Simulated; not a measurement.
**AlN: a changed input and its effect**

System: AlN (Cm, 8 atoms in the cell).
Method of run A: DFT PBE, scalar-relativistic, plane waves, PAW, no spin polarisation.

The structure derives from a Materials Project entry. Text and figures count atoms from 1; the logs count them from 0 in places.

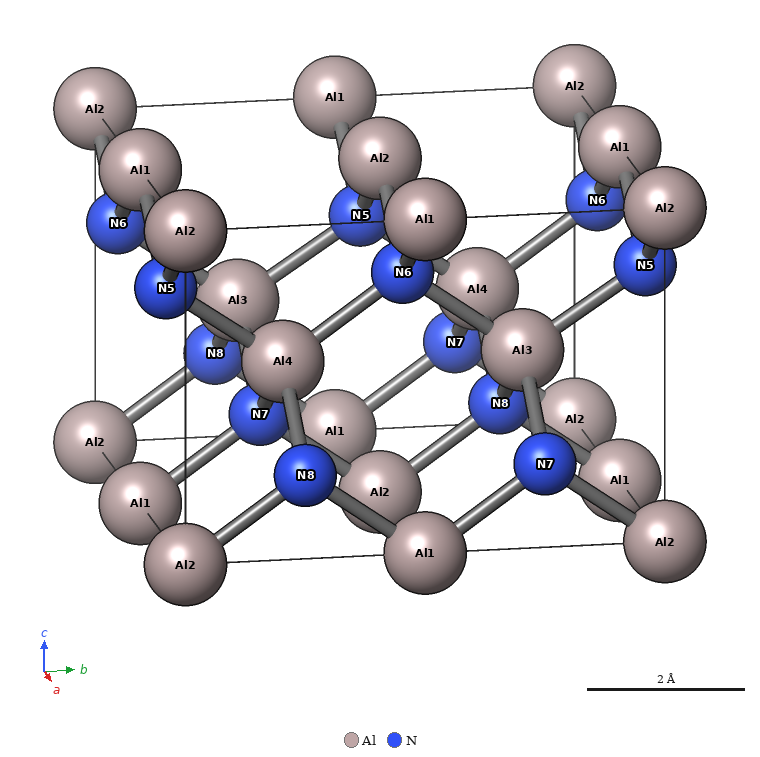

Figure 1. The structure (ball-and-stick view of the cell 2 times as large as that of the calculation, set on its symmetry axes, seen slightly off an axis; atoms are numbered from 1 in the order of the input). Near neighbours in the crystal (not all of them lie inside the picture): Al has 4 N at 1.75 to 2.07 Å; N has 4 Al at 1.75 to 2.07 Å.

## Input file, run A
```yaml
crystal:
  lattice:
    - [4.4031742011, 0.0, 0.0]
    - [0.0, -4.4031742011, 0.0]
    - [0.0, 0.0, -4.4031742011]
  atoms:
    - { symbol: Al, position: [0.5, 0.5, 1.0] }
    - { symbol: Al, position: [0.0, 0.0, 1.0] }
    - { symbol: Al, position: [0.0, 0.5, 0.5] }
    - { symbol: Al, position: [0.5, 0.0, 0.5] }
    - { symbol: "N", position: [0.7821180471, 0.7821180471, 0.75] }
    - { symbol: "N", position: [0.25, 0.25, 0.75] }
    - { symbol: "N", position: [0.25, 0.75, 0.25] }
    - { symbol: "N", position: [0.75, 0.25, 0.25] }
basis:
  ecutwfc: 420
kpoints:
  mp_grid: { grid: [6, 6, 6] }
hamiltonian:
  xc: pbe
scf:
  occupations: { method: gaussian, width: 0.05 }
output:
  forces: true
  stress: true
  eigenvalues: true
```

Launched with:
```bash
dft run input.yaml --threads 1 --pin off --max-ram 2560MiB --backend cpu --events-out ev --progress --plain --runs-dir out
```

Hardware: 1 thread of AMD EPYC (Zen 3), 32 GiB of memory available, shared host.

## Output, shortened to warnings, some set-up lines, iterations and results (run A)
```
Basis set: ecut = 420 eV, 1743 PW (Γ), exchange–correlation on 60×60×60 points (8 copies of the dense FFT grid, shifted against one another)
Symmetry: 2 space group operations
k-points: 68 of 216 (time reversal used)
Initial density: superposition of atomic densities (neutral atoms: chi_scale 0, normalization atom), corrected by the library's trained network
[...]
SCF iter   1: F=—  HF=-3696.458800 eV  |F-HF|=—  |Δ(HF+E_count)|=         —  Δρ=8.53e-4  dr2=4.15e-4  ethr=1.77e-3  ⟨swp⟩=7.1  Hψ=9439  notcnv=0
SCF iter   2: F=—  HF=-3696.459092 eV  |F-HF|=—  |Δ(HF+E_count)|=   2.92e-4  Δρ=4.55e-4  dr2=1.36e-4  ethr=1.30e-6  ⟨swp⟩=2.0  Hψ=3227  notcnv=0  defer=2
SCF iter   3: F=—  HF=-3696.459248 eV  |F-HF|=—  |Δ(HF+E_count)|=   1.57e-4  Δρ=1.34e-4  dr2=1.14e-5  ethr=4.26e-7  ⟨swp⟩=2.0  Hψ=2184  notcnv=0
SCF iter   4: F=—  HF=-3696.459470 eV  |F-HF|=—  |Δ(HF+E_count)|=   2.22e-4  Δρ=3.97e-5  dr2=1.25e-6  ethr=3.55e-8  ⟨swp⟩=2.1  Hψ=2272  notcnv=0
SCF iter   5: F=—  HF=-3696.459470 eV  |F-HF|=—  |Δ(HF+E_count)|=   3.34e-9  Δρ=1.80e-5  dr2=2.98e-7  ethr=3.91e-9  ⟨swp⟩=2.0  Hψ=2189  notcnv=0
SCF iter   6: F=-3696.459470 eV  HF=-3696.459470 eV  |F-HF|=1.61e-8  |Δ(HF+E_count)|=   3.09e-8  Δρ=5.65e-6  dr2=2.63e-8  ethr=3.13e-10  ⟨swp⟩=7.5  Hψ=6046  notcnv=0
SCF 1 converged in 6 iterations: F = -3696.459470 eV  dr2 = 2.63e-8
SCF converged after 6 iterations
Free energy (F): -3696.459470 eV
Harris-Foulkes:  -3696.459470 eV  (|F-HF|=1.61e-8)
Internal energy: -3696.459470 eV  (E = F + TS)
E sigma→0 (E₀):  -3696.459470 eV
Fermi energy:    8.433262 eV
--- Per-component energies (eV) ---
  E_band       = 55.043440
  E_kinetic    = 634.249756
  E_local      = -903.797412  (includes V_loc(G=0)·N_el)
  E_nonlocal   = 221.597997
  E_hartree    = 313.019239
  E_xc         = -406.243373
  E_vxc        = -430.393885  (∫ρ·V_xc dr)
  E_paw        = -2380.266453  (= ΣΔE_a)
  E_vpaw       = -92.648832  (= ΣTr[D̂ρ^β])
  E_aug_tail   = 0.000392  (compensation charges beyond the density's cutoff)
  E_ewald      = -1175.019615
  E_smearing   = -0.000000  (= −TS)
  E_closure    = 0.000000  (closes the sum)
  Σ components = -3696.459470   (vs F -3696.459470, Δ=0.00e0)
--- Forces (eV/Å), atoms counted from 1 ---
  atom   1  Al     0.43812997    -0.43812997     0.21250455
  atom   2  Al     1.24759588    -1.24759588    -1.23201230
  atom   3  Al     0.16313122    -0.22456309    -0.06306247
  atom   4  Al     0.22456309    -0.16313122    -0.06306247
  atom   5  N     -2.79184917     2.79184917     1.14160920
  atom   6  N      0.40354329    -0.40354329     0.00080511
  atom   7  N      0.39187709     0.07697379     0.00161219
  atom   8  N     -0.07697379    -0.39187709     0.00161219
  max |Σ_I F_I| component: 1.76e-5 eV/Å
--- Stress (GPa, compression-positive) ---
        0.925669      -1.389383      -2.407786
       -1.389383       0.925669       2.407786
       -2.407743       2.407743       2.145683
  P = ⅓ Tr σ = 1.3323 GPa (13.323 kbar)
```

The input of run B differs as follows (lines with − go, lines with + come):
```diff
-    - { symbol: "N", position: [0.7821180471, 0.7821180471, 0.75] }
+    - { symbol: "N", position: [0.7018229294, 0.7018229294, 0.75] }
+  xc_grid: 1
```

What does this change do to the results?

With the same functional and potentials, run B lies 63.7 meV per atom higher (other lines of the input change too). The gap on the mesh goes from 3.15 to 3.04 eV. The pressure goes from 1.33 to 3.08 GPa. The largest force goes from 4.110 to 6.846 eV/Å. The number of SCF iterations is the same.

## Output, shortened to warnings, some set-up lines, iterations and results (run B)
```
Basis set: ecut = 420 eV, 1743 PW (Γ)
Symmetry: 2 space group operations
k-points: 68 of 216 (time reversal used)
Initial density: superposition of atomic densities (neutral atoms: chi_scale 0, normalization atom), corrected by the library's trained network
[...]
SCF iter   1: F=—  HF=-3695.949499 eV  |F-HF|=—  |Δ(HF+E_count)|=         —  Δρ=1.04e-3  dr2=7.25e-4  ethr=1.77e-3  ⟨swp⟩=7.2  Hψ=9591  notcnv=0
SCF iter   2: F=—  HF=-3695.949766 eV  |F-HF|=—  |Δ(HF+E_count)|=   2.67e-4  Δρ=5.58e-4  dr2=2.31e-4  ethr=2.27e-6  ⟨swp⟩=2.0  Hψ=3182  notcnv=0  defer=2
SCF iter   3: F=—  HF=-3695.949930 eV  |F-HF|=—  |Δ(HF+E_count)|=   1.65e-4  Δρ=1.34e-4  dr2=1.15e-5  ethr=7.22e-7  ⟨swp⟩=2.0  Hψ=2193  notcnv=0
SCF iter   4: F=—  HF=-3695.949929 eV  |F-HF|=—  |Δ(HF+E_count)|=   1.78e-6  Δρ=4.77e-5  dr2=1.96e-6  ethr=3.61e-8  ⟨swp⟩=2.0  Hψ=2352  notcnv=0
SCF iter   5: F=—  HF=-3695.949929 eV  |F-HF|=—  |Δ(HF+E_count)|=   4.57e-8  Δρ=2.28e-5  dr2=4.71e-7  ethr=6.13e-9  ⟨swp⟩=2.1  Hψ=2267  notcnv=0
SCF iter   6: F=-3695.949929 eV  HF=-3695.949929 eV  |F-HF|=5.19e-9  |Δ(HF+E_count)|=  1.29e-10  Δρ=5.39e-6  dr2=2.54e-8  ethr=3.13e-10  ⟨swp⟩=6.2  Hψ=6750  notcnv=0
SCF 1 converged in 6 iterations: F = -3695.949929 eV  dr2 = 2.54e-8
SCF converged after 6 iterations
Free energy (F): -3695.949929 eV
Harris-Foulkes:  -3695.949929 eV  (|F-HF|=5.19e-9)
Internal energy: -3695.949929 eV  (E = F + TS)
E sigma→0 (E₀):  -3695.949929 eV
Fermi energy:    8.448478 eV
--- Per-component energies (eV) ---
  E_band       = 55.167534
  E_kinetic    = 634.822564
  E_local      = -908.554356  (includes V_loc(G=0)·N_el)
  E_nonlocal   = 222.102481
  E_hartree    = 315.054565
  E_xc         = -406.327843
  E_vxc        = -430.485840  (∫ρ·V_xc dr)
  E_paw        = -2380.435645  (= ΣΔE_a)
  E_vpaw       = -92.823966  (= ΣTr[D̂ρ^β])
  E_aug_tail   = 0.000393  (compensation charges beyond the density's cutoff)
  E_ewald      = -1172.612088
  E_smearing   = -0.000000  (= −TS)
  E_closure    = -0.000000  (closes the sum)
  Σ components = -3695.949929   (vs F -3695.949929, Δ=0.00e0)
--- Forces (eV/Å), atoms counted from 1 ---
  atom   1  Al    -2.30986267     2.30986267    -2.55586317
  atom   2  Al    -0.46725253     0.46725253     0.14336495
  atom   3  Al    -0.36037922     0.23116715    -0.13417853
  atom   4  Al    -0.23116715     0.36037922    -0.13417853
  atom   5  N      4.45660832    -4.45660832     2.67238368
  atom   6  N     -0.61985730     0.61985730     0.00167999
  atom   7  N     -0.58071673    -0.11297523     0.00363822
  atom   8  N      0.11297523     0.58071673     0.00363822
  max |Σ_I F_I| component: 4.85e-4 eV/Å
--- Stress (GPa, compression-positive) ---
        2.061842      -3.056071       4.145323
       -3.056071       2.061842      -4.145323
        4.145228      -4.145228       5.104107
  P = ⅓ Tr σ = 3.0759 GPa (30.759 kbar)
```

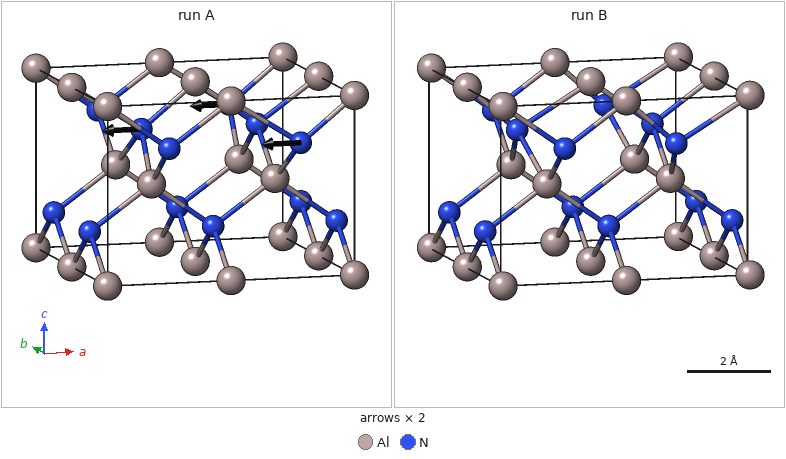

Figure 2. The two input geometries at one scale (ball-and-stick view of the cell 2 times as large as that of the calculation, set on its symmetry axes, seen slightly off an axis). The black arrows on the first give the shifts of the atoms relative to the cell, magnified 2 times. The largest move is that of an N atom, 0.50 Å. Al stays in place. The lattice vectors keep their values. Among the contacts that change: Al–N 1.747 → 2.159 Å, Al–N 2.073 → 1.671 Å, Al–N 1.917 → 1.930 Å.

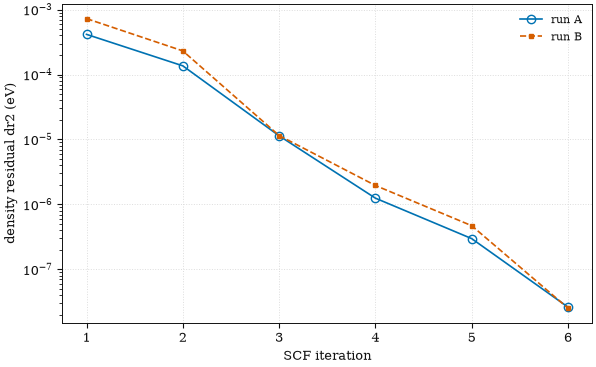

Figure 3. Convergence of the two runs: density residual dr2 against the SCF iteration. Run A takes 6 iterations in all, and run B takes 6.

## The two runs side by side

```tsv
quantity	run A	run B
outcome	converged	converged
free energy per atom (eV)	−462.0574	−461.9937
gap on the mesh (eV)	3.15	3.04
pressure (GPa)	1.33	3.08
largest force (eV/Å)	4.110	6.846
SCF iterations	6	6
irreducible k-points	68	68
plane waves at Γ	1743	1743
wall time (shared host)	10 s	10 s
```
